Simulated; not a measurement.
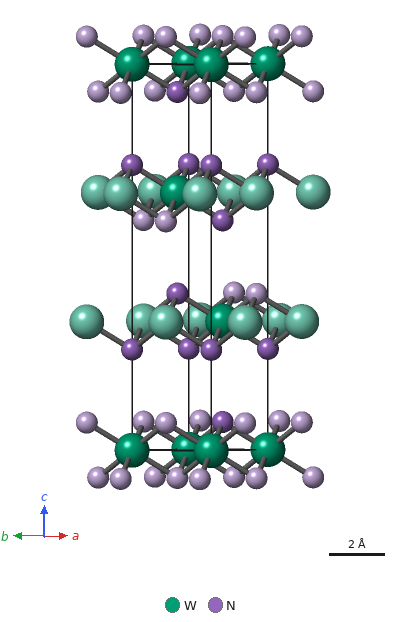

Fig. 1: The structure (ball-and-stick view of the cell 3 times as large as that of the calculation, set on its symmetry axes, seen at an oblique angle; neighbours outside the cell are drawn fainter). Near neighbours in the crystal (not all of them lie inside the picture): W has 6 N at 2.02 Å; N has 3 W at 2.02 Å.

# Single-point calculation, with input and output: WN2

WN2 (R-3m, 3 atoms in the cell), computed with DFT, PBE, plane waves, PAW, no spin polarisation.

The structure derives from an entry of the Crystallography Open Database. The geometry comes from this level: r2scan-rvv10. It belongs to a series of runs on one base structure; here: scf.mixing.ndim = 2. Figures and captions count atoms from 1; the log counts them from 0 in places.

Input file:
```yaml
crystal:
  lattice:
    - [1.5021475338, 0.867265283, 4.7386986538]
    - [-1.5021475338, 0.867265283, 4.7386986538]
    - [0.0, -1.734530566, 4.7386986537]
  atoms:
    - { symbol: W, position: [0.0, 0.0, 0.0] }
    - { symbol: "N", position: [0.2610900825, 0.2610900825, 0.2610900825] }
    - { symbol: "N", position: [0.7389099175, 0.7389099175, 0.7389099175] }
kpoints:
  mp_grid: { grid: [6, 6, 6] }
hamiltonian:
  xc: pbe
scf:
  occupations: { method: fixed }
  n_extra_bands: 4
  mixing: { ndim: 2 }
  max_iter: 97
output:
  forces: true
  stress: true
  eigenvalues: true
```

Hardware: 4 threads of Arm Neoverse N1, 60 GiB of memory available, shared host.

Command:
```bash
dft run input.yaml --threads 4 --pin off --max-ram 3686MiB --backend cpu --events-out ev --progress --plain --runs-dir out
```

The program's output:
```
basis.fft_grid_basis auto: the FFT boxes are laid along the combinations [[1, 0, -1], [0, 1, -1], [0, 0, 1]] of the cell's own vectors, 3.004, 3.004 and 5.046 Å long. The dense box has 24×24×36 points. Along the cell's own vectors, as sized, it would have 36×36×36, 2.25 times as many. Of the 12 symmetry operations that the crystal satisfies within crystal.symmetry.tolerance (time reversal apart; of a slab, those that keep its plane) the dense box along the cell's own vectors carries 12, and the one as laid loses 8 of those. basis.fft_grid_basis: typed keeps the cell's own vectors: state it where this run's energies or levels are differenced outside the engine with another run's, or held beside a run that keeps those vectors.
scf.n_extra_bands = 4 over 12 filled bands (N_el = 24.0): the run solves 16 bands
Engine: dft, aarch64-unknown-linux-gnu
Pseudopotentials: kind: paw
Pseudopotential: W, paw, valence charge 14, recommended cutoff 420 eV (normal), W.paw
Pseudopotential: N, paw, valence charge 5, recommended cutoff 420 eV (normal), N.paw
Functional definition: PBE
  parameter kappa = 0.804
  parameter beta = 0.06672455060314922
  exchange = pbe_x(kappa = kappa, mu = beta*pi^2/3)
  correlation = pbe_c(beta = beta)
Crystal: 3 atoms, lattice volume = 37.040 Å³
Basis set: ecut = 420 eV, 693 PW (Γ), FFT grids on a1−a3, a2−a3, a3, exchange–correlation on 48×48×72 points (8 copies of the dense FFT grid, shifted against one another)
Bands: 16, of which v1, the nominal top of the filled ones, is band 12 counted from 1 (11 counted from 0)
Symmetry: 12 space group operations
Space group: R-3m (ITA 166), of the structure as read, at distance tolerance 3.3e-5 Å
k-points: 32 of 216
Non-local potential: W, projectors of the file, l = 0: 3, l = 1: 2, l = 2: 2, l = 3: 1
Non-local potential: N, projectors of the file, l = 0: 2, l = 1: 2, l = 2: 1
PAW form: soft (Blöchl's): semilocal exchange-correlation on the pseudo side does not see the compensation charge
PAW one-centre angular grid: W, 590 points (default); XC on 64 Gauss nodes
PAW one-centre angular grid: N, 110 points (default); XC on 64 Gauss nodes
Initial density: superposition of atomic densities (neutral atoms: chi_scale 0, normalization atom), corrected by the library's trained network
Initial wavefunctions: pseudopotential atomic-orbital guess
Functional: x = pbe(κ = 0.804, μ = 0.2195149727645171), c = pbe(β = 0.06672455060314922)
SCF iter   1: F=—  HF=-11152.362388 eV  |F-HF|=—  |Δ(HF+E_count)|=         —  Δρ=1.11e-2  dr2=6.23e-2  ethr=1.77e-3  ⟨swp⟩=4.8  Hψ=2478  notcnv=0  defer=60
preconditioner: auto → Resta (q_TF=auto, 2.538 Å⁻¹)  ε∞=7.1  [insulator: Δε(μ)=0.401 eV  Ē_g=9.878 eV  n_scr=8 (ndim 2)  ℏωp=24.4 eV  f_vac=0.065  ε∞_Penn≈7.1]
SCF iter   2: F=—  HF=-11152.352527 eV  |F-HF|=—  |Δ(HF+E_count)|=   9.86e-3  Δρ=5.83e-3  dr2=1.06e-2  ethr=2.59e-4  ⟨swp⟩=2.0  Hψ=832  notcnv=0  defer=64
SCF iter   3: F=—  HF=-11152.350597 eV  |F-HF|=—  |Δ(HF+E_count)|=   1.93e-3  Δρ=2.51e-3  dr2=4.00e-3  ethr=4.43e-5  ⟨swp⟩=2.1  Hψ=740  notcnv=0  defer=64
SCF iter   4: F=—  HF=-11152.349984 eV  |F-HF|=—  |Δ(HF+E_count)|=   6.13e-4  Δρ=1.57e-3  dr2=1.15e-3  ethr=1.67e-5  ⟨swp⟩=2.1  Hψ=728  notcnv=0  defer=64
SCF iter   5: F=—  HF=-11152.349897 eV  |F-HF|=—  |Δ(HF+E_count)|=   8.73e-5  Δρ=9.68e-4  dr2=7.07e-4  ethr=4.80e-6  ⟨swp⟩=2.0  Hψ=821  notcnv=0  defer=64
SCF iter   6: F=—  HF=-11152.349836 eV  |F-HF|=—  |Δ(HF+E_count)|=   6.09e-5  Δρ=5.03e-4  dr2=1.58e-4  ethr=2.95e-6  ⟨swp⟩=2.0  Hψ=697  notcnv=0  defer=49
SCF iter   7: F=—  HF=-11152.349847 eV  |F-HF|=—  |Δ(HF+E_count)|=   1.17e-5  Δρ=2.93e-4  dr2=7.28e-5  ethr=6.57e-7  ⟨swp⟩=2.1  Hψ=703  notcnv=0  defer=14
SCF iter   8: F=—  HF=-11152.349868 eV  |F-HF|=—  |Δ(HF+E_count)|=   2.02e-5  Δρ=2.88e-4  dr2=3.69e-5  ethr=3.03e-7  ⟨swp⟩=2.1  Hψ=697  notcnv=0
SCF iter   9: F=—  HF=-11152.349869 eV  |F-HF|=—  |Δ(HF+E_count)|=   1.37e-6  Δρ=1.60e-4  dr2=1.64e-5  ethr=1.54e-7  ⟨swp⟩=2.0  Hψ=743  notcnv=0  defer=3
SCF iter  10: F=—  HF=-11152.349870 eV  |F-HF|=—  |Δ(HF+E_count)|=   8.71e-7  Δρ=5.02e-5  dr2=2.14e-6  ethr=6.85e-8  ⟨swp⟩=2.2  Hψ=638  notcnv=0  defer=17
SCF iter  11: F=—  HF=-11152.349872 eV  |F-HF|=—  |Δ(HF+E_count)|=   1.98e-6  Δρ=6.49e-5  dr2=2.43e-6  ethr=8.92e-9  ⟨swp⟩=2.0  Hψ=715  notcnv=0  defer=19
SCF iter  12: F=—  HF=-11152.349872 eV  |F-HF|=—  |Δ(HF+E_count)|=   1.33e-7  Δρ=5.29e-5  dr2=1.21e-6  ethr=8.92e-9  ⟨swp⟩=2.0  Hψ=760  notcnv=0  defer=19
SCF iter  13: F=—  HF=-11152.349872 eV  |F-HF|=—  |Δ(HF+E_count)|=   5.35e-8  Δρ=1.34e-5  dr2=1.45e-7  ethr=5.04e-9  ⟨swp⟩=2.4  Hψ=720  notcnv=0  defer=21
SCF iter  14: F=-11152.349872 eV  HF=-11152.349872 eV  |F-HF|=5.62e-8  |Δ(HF+E_count)|=   1.29e-7  Δρ=7.91e-6  dr2=4.77e-8  ethr=4.17e-10  ⟨swp⟩=7.6  Hψ=2253  notcnv=0
SCF 1 converged in 14 iterations: F = -11152.349872 eV  dr2 = 4.77e-8
  greatest PAW one-centre occupation: 1.000 electrons in one spin orbital (limit 2), on the W atom at site 0 (counted from 0), in its partial waves of l = 0
```

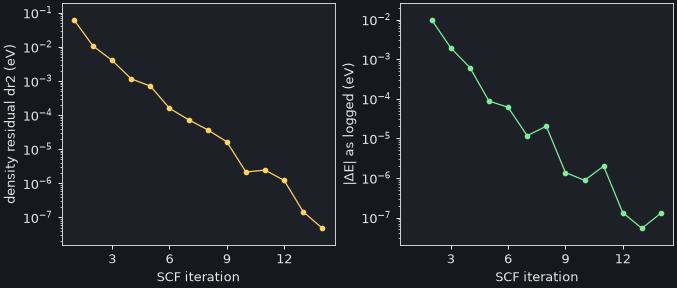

Fig. 2: Convergence of the self-consistent field: density residual dr2 and size of the energy change against the SCF iteration. The residual falls almost steadily, with no more than small rises.

```
SCF converged after 14 iterations
Free energy (F): -11152.349872 eV
Harris-Foulkes:  -11152.349872 eV  (|F-HF|=5.62e-8)
Internal energy: -11152.349872 eV  (E = F + TS)
E sigma→0 (E₀):  -11152.349872 eV
Fermi energy:    11.279314 eV
--- Per-component energies (eV) ---
  E_band       = -214.486640
  E_kinetic    = 708.599909
  E_local      = -1758.241152  (includes V_loc(G=0)·N_el)
  E_nonlocal   = 89.794017
  E_hartree    = 648.243659
  E_xc         = -386.007067
  E_vxc        = -389.868509  (∫ρ·V_xc dr)
  E_paw        = -8815.464524  (= ΣΔE_a)
  E_vpaw       = -161.264799  (= ΣTr[D̂ρ^β])
  E_aug_tail   = 0.000104  (compensation charges beyond the density's cutoff)
  E_ewald      = -1639.274818
  E_smearing   = -0.000000  (= −TS)
  E_closure    = -0.000000  (closes the sum)
  Σ components = -11152.349872   (vs F -11152.349872, Δ=0.00e0)
--- Forces (eV/Å), atoms counted from 1 ---
  atom   1  W      0.00000000    -0.00000000    -0.00000000
  atom   2  N      0.00000000     0.00000000    -0.30860627
  atom   3  N      0.00000000    -0.00000000     0.30860627
  max |Σ_I F_I| component: 5.55e-17 eV/Å
--- Stress (GPa, compression-positive) ---
        6.196449       0.000000       0.000000
        0.000000       6.196449      -0.000000
        0.000000      -0.000000       6.309632
  P = ⅓ Tr σ = 6.2342 GPa (62.342 kbar)
--- Band table (eV; the first three rows and the last of 32) ---
  k-point 0: bands = ["-63.8338", "-28.0305", "-27.8329", "-27.8329", "-5.1511", "-1.2895", "4.9890", "5.3222", "5.3222", "11.0629", "11.1485", "11.1485", "11.5348", "11.5348", "14.8583", "19.0408"]
  k-point 1: bands = ["-63.8237", "-28.0095", "-27.9986", "-27.8709", "-4.5158", "-1.8333", "5.3381", "5.7908", "5.8357", "8.7851", "9.6972", "11.2563", "12.7309", "13.1943", "14.9354", "18.2424"]
  k-point 2: bands = ["-63.8036", "-28.3409", "-27.9458", "-27.9419", "-3.5319", "-2.2105", "5.1470", "6.4336", "6.9960", "7.5931", "9.4071", "10.5799", "12.9736", "13.9548", "14.7950", "18.3478"]
  k-point 31: bands = ["-63.8338", "-28.0319", "-27.8330", "-27.8330", "-4.9874", "-1.6950", "5.3455", "5.3455", "6.2086", "9.2792", "11.0613", "11.0613", "11.5573", "11.5573", "14.9078", "19.5445"]
```

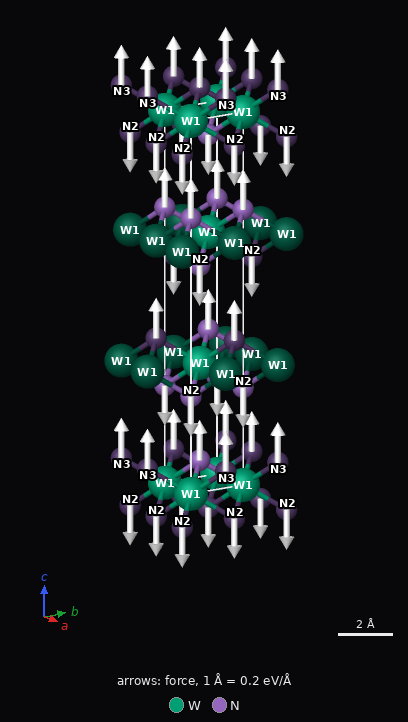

Fig. 3: Forces on the atoms as white arrows (ball-and-stick view of the cell 3 times as large as that of the calculation, set on its symmetry axes, seen slightly off an axis; neighbours outside the cell are drawn fainter; atoms are numbered from 1 in the order of the input). The largest act on N2, N3 (0.31 eV/Å). The geometry is not a stationary point of this energy.

Summary:

| quantity | value |
| --- | --- |
| outcome | converged |
| space group (tolerance 0.01 Å) | R-3m (166) |
| electrons treated | 24 |
| free energy | −11152.3499 eV |
| Fermi energy | 11.279 eV |
| gap on the k-point mesh | 0.26 eV |
| pressure | 6.23 GPa |
| largest force (length of the vector) | 0.309 eV/Å |
| wall time | 1.2 s (CPU time 3.3 s) |
| peak memory | 0.3 GiB |

Remarks:

Settings chosen away from the usual ones: scf.mixing.ndim = 2. Spin–orbit coupling is left out, which matters for W. The cell is under a pressure of 6.2 GPa at this level, so it is not at its equilibrium volume.
